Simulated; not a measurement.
# W: a failed or faulty run and its cure

System: W (Im-3m, 1 atom in the cell).
Method of the first run: DFT, PBE, all-electron LAPW, scalar-relativistic.

The structure derives from an entry of the Crystallography Open Database. Text and figures count atoms from 1; the logs count them from 0 in places.

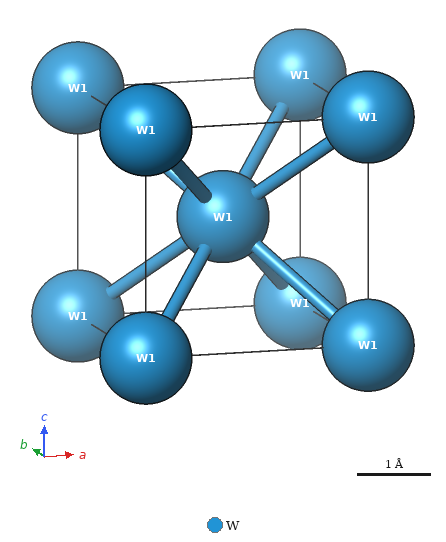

Figure 1. The structure as given in the input (ball-and-stick view of the cell 2 times as large as that of the calculation, set on its symmetry axes, seen slightly off an axis; atoms are numbered from 1 in the order of the input). Near neighbours in the crystal (not all of them lie inside the picture): W has 8 W at 2.77 Å.

Input file, the first run:
```yaml
crystal:
  lattice:
    - [-1.5973, 1.5973, 1.5973]
    - [1.5973, -1.5973, 1.5973]
    - [1.5973, 1.5973, -1.5973]
  atoms:
    - { symbol: W, position: [0.0, 0.0, 0.0] }
kpoints:
  mp_grid: { grid: [14, 14, 14] }
scf:
  occupations: { method: fermi_dirac, width: 0.08 }
hamiltonian:
  xc: pbe
  pseudopotentials:
    kind: all_electron
    lapw: { basis_error: 0.001, muffin_tin_radii: { W: 1.549 } }
output:
  forces: true
  stress: true
  eigenvalues: true
```

Hardware: 1 CPU thread, shared host.

Output (the first run):
```
Error: `kind: all_electron` solves this crystal on LAPW (the input types lapw, or this build lists no dataset of some species for it), and no LAPW basis is found for it: the given muffin-tin radii of W and W, or the smallest supported ones, add up to 3.098 Å, and 2.767 Å are free between these atoms; give smaller radii, or leave one out; where each species has a listed dataset, leave lapw and dirac_shells out and run without spin–orbit coupling, or set another kind (and leave the keys of all_electron out)
```

Diagnose this run and give a change of the input that cures it.

Answer. The program refused the input: “`kind: all_electron` solves this crystal on LAPW (the input types lapw, or this build lists no dataset of some species for it), and no LAPW basis is found for it: the given muffin-tin radii of W and W, or the smallest supported ones, add up to 3.098 Å, and 2.767 Å are free between these atoms; give smaller radii, or leave one out …”

A run of the same system that converges differs from this input as follows (lines with − go, lines with + come):
```diff
-    lapw: { basis_error: 0.001, muffin_tin_radii: { W: 1.549 } }
+    lapw: { basis_error: 0.001, muffin_tin_radii: { W: 0.83 } }
```

Output, shortened to warnings, some set-up lines, iterations and results (the second run):
```
Basis set: ecut = 1021.698172274654 eV, 1205 PW (Γ), exchange–correlation at level 2
Symmetry: 48 space group operations
k-points: 104 of 2744
Initial density: superposition of atomic densities (chi_scale 0.1, normalization cell)
[...]
SCF iter   1: F=—  HF=-439202.421120 eV  |F-HF|=—  |Δ(HF+E_count)|=         —  Δρ=6.27e-2  dr2=5.72e-1  ethr=1.24e-3  ⟨swp⟩=2.0  Hψ=18367  notcnv=0
SCF iter   2: F=—  HF=-439202.284758 eV  |F-HF|=—  |Δ(HF+E_count)|=   1.36e-1  Δρ=3.97e-2  dr2=2.28e-1  ethr=1.24e-3  ⟨swp⟩=2.0  Hψ=8528  notcnv=0
SCF iter   3: F=—  HF=-439202.243995 eV  |F-HF|=—  |Δ(HF+E_count)|=   4.08e-2  Δρ=1.67e-2  dr2=4.61e-2  ethr=4.95e-4  ⟨swp⟩=2.0  Hψ=8511  notcnv=0
SCF iter   4: F=—  HF=-439202.219307 eV  |F-HF|=—  |Δ(HF+E_count)|=   2.47e-2  Δρ=3.50e-3  dr2=1.14e-3  ethr=2.47e-6  ⟨swp⟩=2.0  Hψ=14530  notcnv=0
SCF iter   5: F=—  HF=-439202.218104 eV  |F-HF|=—  |Δ(HF+E_count)|=         —  Δρ=7.62e-4  dr2=5.26e-5  ethr=2.47e-6  ⟨swp⟩=2.0  Hψ=8042  notcnv=0
SCF iter   6: F=—  HF=-439202.218067 eV  |F-HF|=—  |Δ(HF+E_count)|=   3.71e-5  Δρ=1.62e-4  dr2=2.64e-6  ethr=1.14e-7  ⟨swp⟩=2.0  Hψ=8043  notcnv=0
SCF iter   7: F=-439202.218067 eV  HF=-439202.218067 eV  |F-HF|=5.92e-8  |Δ(HF+E_count)|=   1.69e-7  Δρ=2.66e-5  dr2=6.24e-8  ethr=5.73e-9  ⟨swp⟩=2.1  Hψ=8059  notcnv=0
SCF 1 converged in 7 iterations: F = -439202.218067 eV  dr2 = 6.24e-8
SCF converged after 7 iterations
Free energy (F): -439202.218067 eV
Harris-Foulkes:  -439202.218067 eV  (|F-HF|=5.92e-8)
Internal energy: -439202.205395 eV  (E = F + TS)
E sigma→0 (E₀):  -439202.211731 eV
Entropy (-TS):   -0.012671 eV (-12.671 meV/atom)
Fermi energy:    28.334244 eV
--- Per-component energies (eV) ---
  E_band       = -5462.345844
  E_kinetic    = 491882.921941
  E_xc         = -8832.982699
  E_electrostatic = -922252.144637  (all electrons and nuclei)
  E_smearing   = -0.012671  (= −TS)
  E_closure    = 0.000000  (closes the sum)
  E_atoms      = -439190.788623  (free atoms, spherical and without spin; not in F)
  Σ components = -439202.218067   (vs F -439202.218067, Δ=0.00e0)
  Basis errors (estimates in eV, not in F): energy 5.1e-4 per atom: plane waves 4.7e-4 (3.0e-4 summed), levels above the bands 9.0e-70, relativity 2.7e-7, radial functions 3.4e-5, core shells 4.4e-9; eigenvalues (radial functions only) 1.7e-6; not estimated: angular momenta, meshes, grids; target …
--- Forces (eV/Å), atoms counted from 1 ---
  atom   1  W     -0.00000000    -0.00000000    -0.00000000
  max |Σ_I F_I| component: 6.44e-30 eV/Å
--- Stress (GPa, compression-positive) ---
       -2.704683      -0.000000      -0.000000
       -0.000000      -2.704683       0.000000
       -0.000000       0.000000      -2.704683
  P = ⅓ Tr σ = -2.7047 GPa (-27.047 kbar)
```

The two runs side by side:

```csv
quantity,the first run,the second run
outcome,refused,converged
free energy per atom (eV),–,−439202.2181
pressure (GPa),–,−2.70
volume per atom (Å³),–,16.30
largest force (eV/Å),–,0.000
SCF iterations,–,7
irreducible k-points,–,104
plane waves at Γ,–,1205
```

Notes on the second run: Spin–orbit coupling is left out, which matters for W.
